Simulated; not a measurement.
# Calculations on PtPb

### Relaxation

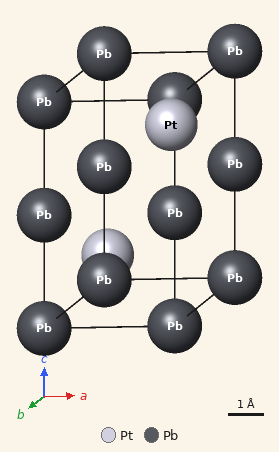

This is the input geometry for a relaxation of solid PtPb (set up in P6_3/mmc). The picture is a spheres-only view of the cell of the calculation, seen from a free direction.

The calculation used DFT PBEsol, scalar-relativistic, plane waves, PAW.

The input:
```yaml
crystal:
  lattice:
    - [3.7619294891, 0.0, 0.0]
    - [-1.8809647446, 3.2579265048, 0.0]
    - [0.0, 0.0, 7.1697573519]
  atoms:
    - { symbol: Pt, position: [0.3333333333, 0.6666666667, 0.25] }
    - { symbol: Pt, position: [0.6666666667, 0.3333333333, 0.75] }
    - { symbol: Pb, position: [0.0, 0.0, 0.0] }
    - { symbol: Pb, position: [0.0, 0.0, 0.5] }
basis:
  ecutwfc: 420
kpoints:
  mp_grid: { grid: [12, 12, 6] }
hamiltonian:
  xc: pbesol
scf:
  occupations: { method: gaussian, width: 0.1 }
output:
  forces: true
  stress: true
  eigenvalues: true
relax:
  adjacent_minimum: "off"
  f_tol: 0.005
  max_steps: 80
  cell: { stress_tol: 0.05 }
```

Run as
```bash
dft run input.yaml --threads 1 --pin off --max-ram 2560MiB --backend cpu --events-out ev --progress --plain --runs-dir out
```

What does the optimiser find from here?

Answer. The atoms keep their places relative to the cell (all moves are under 0.005 Å). The volume changes by +0.3 %, with a = b 3.762 → 3.743 Å (−0.5 %), c 7.170 → 7.266 Å (+1.3 %). Among the contacts that change: Pt1–Pb3 2.816 → 2.823 Å. The space group stays P6_3/mmc (No. 194). The energy falls by 0.7 meV per atom in 3 accepted moves (5 points after the start). All forces vanish by symmetry, so only the cell relaxes. Pressure: 0.68 GPa at the start and 0.00 GPa at the end. The line search rejected the trial step at point 1 of the run, counted from 0. The SCF was repeated once at an unchanged geometry on a basis and grid sized afresh for the cell, which shifted the energy by less than 0.05 meV per atom at most. The run took 84 s on 1 thread of Arm Neoverse V1, on a shared host, peak memory 0.49 GiB.

After the run, drawn alike:

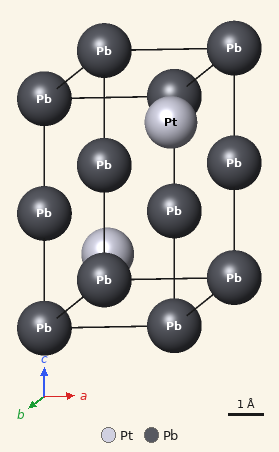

### Relaxation

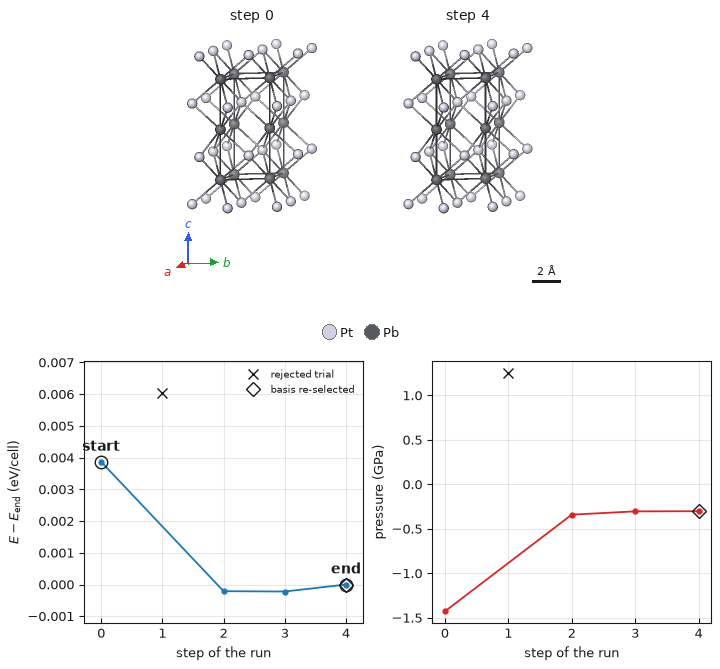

First and last geometry of a relaxation of crystalline PtPb (set up in P6_3/mmc), with the history of the run. Style: ball-and-stick. Shown: the cell of the calculation, slightly off an axis.

Case: uniaxial strain along c of +2.0 %; a, b and atoms relaxed.

Theory: DFT PBEsol, scalar-relativistic, plane waves, PAW.

Input file:
```yaml
crystal:
  lattice:
    - [3.7244173803, 0.0, 0.0]
    - [-1.8622086901, 3.2254400656, 0.0]
    - [0.0, 0.0, 7.4114621628]
  atoms:
    - { symbol: Pt, position: [0.3333333333, 0.6666666667, 0.25] }
    - { symbol: Pt, position: [0.6666666667, 0.3333333333, 0.75] }
    - { symbol: Pb, position: [0.0, 0.0, 0.0] }
    - { symbol: Pb, position: [0.0, 0.0, 0.5] }
basis:
  ecutwfc: 420
kpoints:
  mp_grid: { grid: [18, 18, 8] }
hamiltonian:
  xc: pbesol
scf:
  occupations: { method: gaussian, width: 0.1 }
output:
  forces: true
  stress: true
  eigenvalues: true
relax:
  adjacent_minimum: "off"
  f_tol: 0.008
  max_steps: 40
  cell: { stress_tol: 0.015, fix: [c, angles] }
```

Launched with:
```bash
dft run input.yaml --threads 1 --pin off --max-ram 2560MiB --backend cpu --events-out ev --progress --plain --runs-dir out
```

Question: Did the run converge, and what did it change?

Answer: It converged. The energy falls by 3.9 meV per cell of the calculation in 2 accepted moves (4 points after the start). All forces vanish by symmetry, so only the cell relaxes. The pressure goes from −1.43 to −0.30 GPa. The line search rejected the trial step at point 1 of the run, counted from 0. At 1 point the geometry stayed and the basis and grid were re-selected for the new cell (energy shift of 0.2 meV per cell of the calculation at most each time). The atoms keep their places relative to the cell (all moves are under 0.005 Å). The drawn cell changes as follows: a = b 3.724 → 3.700 Å (−0.6 %), c unchanged at 7.411 Å; the volume changes by −1.3 %. Some distances before and after: Pt1–Pb3 2.838 → 2.828 Å. The space group stays P6_3/mmc (No. 194).

```tsv
step	E − E(0), meV/atom	pressure, GPa	volume, Å³/atom	note
0	0.00	-1.43	22.258	
1	0.54	1.25	21.612	rejected
2	-1.02	-0.34	21.982	
3	-1.02	-0.30	21.973	
4	-0.97	-0.30	21.973	same geometry, new basis
```

### Series

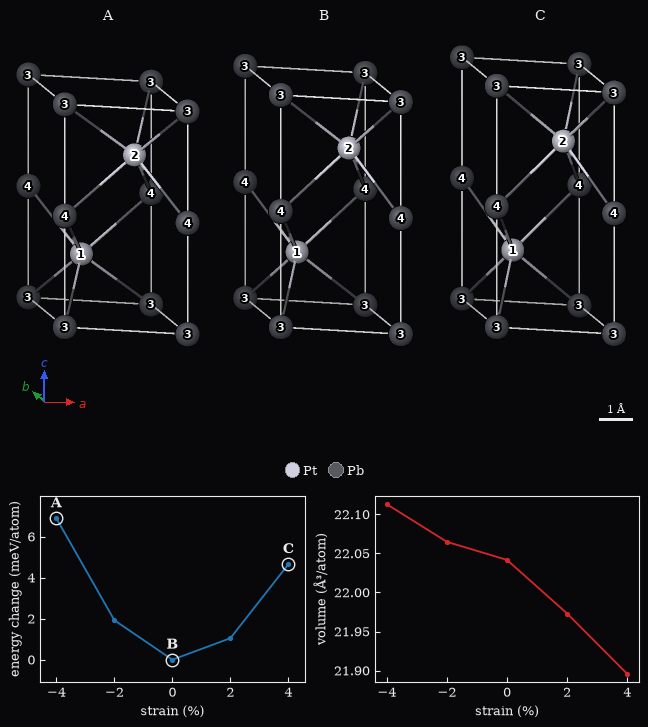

Members of a series of calculations on solid PtPb (set up in P6_3/mmc), marked on the first curve. The picture is a ball-and-stick view of the cell of the calculation, seen slightly off an axis.

These are results of DFT PBEsol, scalar-relativistic, plane waves, PAW, not measurements. Set-up: plane-wave cutoff 420 eV; k-point mesh 18 × 18 × 8; occupations gaussian; smearing width 0.1 eV; no spin polarisation.

Which kind of strain is it, and how does the structure respond?

Answer. Uniaxial strain along c; a, b and atoms relaxed. A (strain −4.0 %): energy change 6.9 meV/atom, volume 22.11 Å³ per atom. B (strain 0.0 %): energy change 0.0 meV/atom, volume 22.04 Å³ per atom. C (strain 4.0 %): energy change 4.7 meV/atom, volume 21.90 Å³ per atom. The rest compares A with C. The volume changes by −1.0 %, with a = b 3.826 → 3.658 Å (−4.4 %), c 6.975 → 7.557 Å (+8.3 %). Among the bonded contacts that change: Pb–Pt 2.815 → 2.834 Å.
